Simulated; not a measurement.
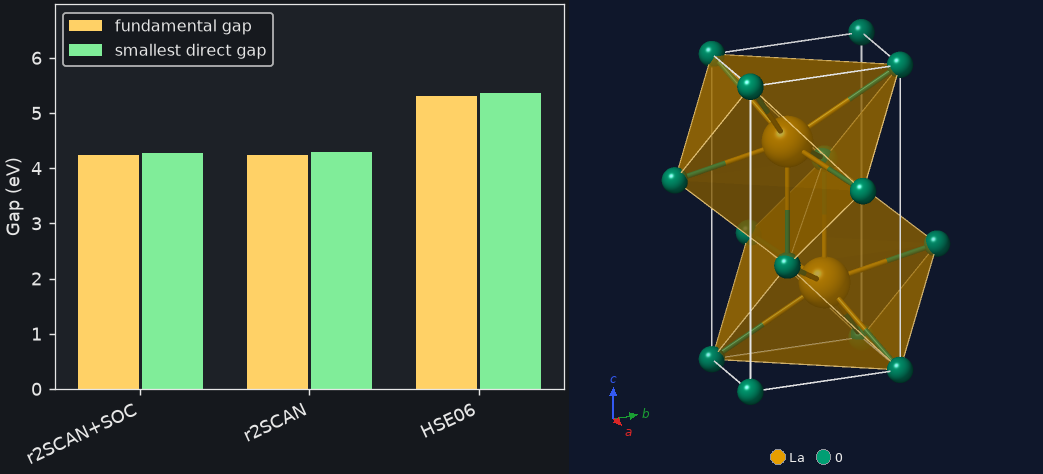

Gaps of La2O3, space group P-3m1, 5 atoms in the cell, hydrostatic strain −4.0%, at several levels of theory on one cell (plane waves and PAW; edges over the mesh and the special points).

**How does the gap depend on the level, and does its kind change?**

In rising order: r2SCAN+SOC 4.23 eV, r2SCAN 4.24 eV and HSE06 5.32 eV. It is indirect at every level.

Time and hardware: 3 timed runs behind this took 8.7 to 26 s of wall time each, on 2 threads of AMD EPYC 7R13 (Zen 3), plus one NVIDIA H100 GPU for 2 of the runs. Shared hosts; development build.
